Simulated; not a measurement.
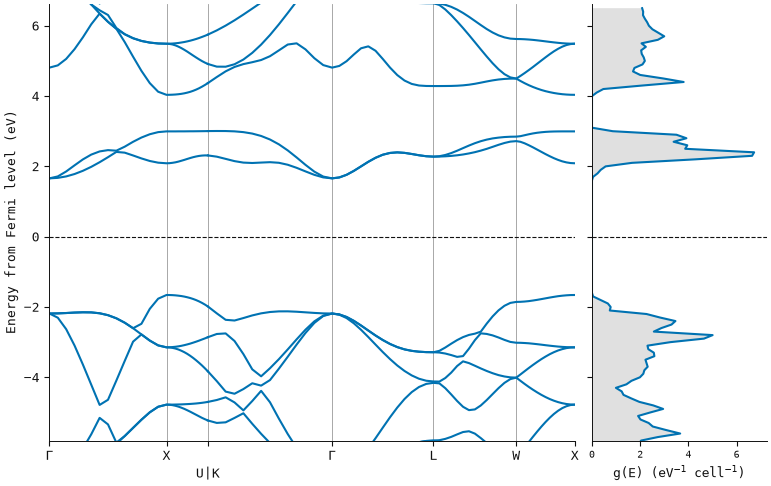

Band structure and density of states. Energies are counted from the Fermi level.

Q: Which system does the plot belong to?
A. GeS, space group Cmcm, 4 atoms in the cell; r2SCAN
B. TaN, space group P-6m2 (No. 187), 2 atoms in the cell; PBE
C. ZrO2, space group Fm-3m (No. 225), 3 atoms in the cell; PBE

A: C. The material is gapped. The gap along this path is 3.32 eV and indirect, from the valence-band top at X to the conduction-band bottom at Γ; the smallest direct gap is 3.75 eV, at X. The top valence level at X is a single band, not degenerate (spin aside). The top valence band spans 1.6 eV and the lowest conduction band 1.1 eV. A face-centred cubic lattice: the path Γ–X–U|K–Γ–L–W–X runs through the special points of its Brillouin zone.

Level of theory: DFT PBE, scalar-relativistic, plane waves, PAW, no spin polarisation, 8×8×8 k mesh, Gaussian smearing of 0.02 eV.

Time and hardware: 3 timed runs behind this (inputs of 2 to 4 atoms) needed 17 s to 2.5 min of wall time each, on one thread of Arm Neoverse V1 or Arm Neoverse V2. The hosts were shared with other jobs. The program was a development build.
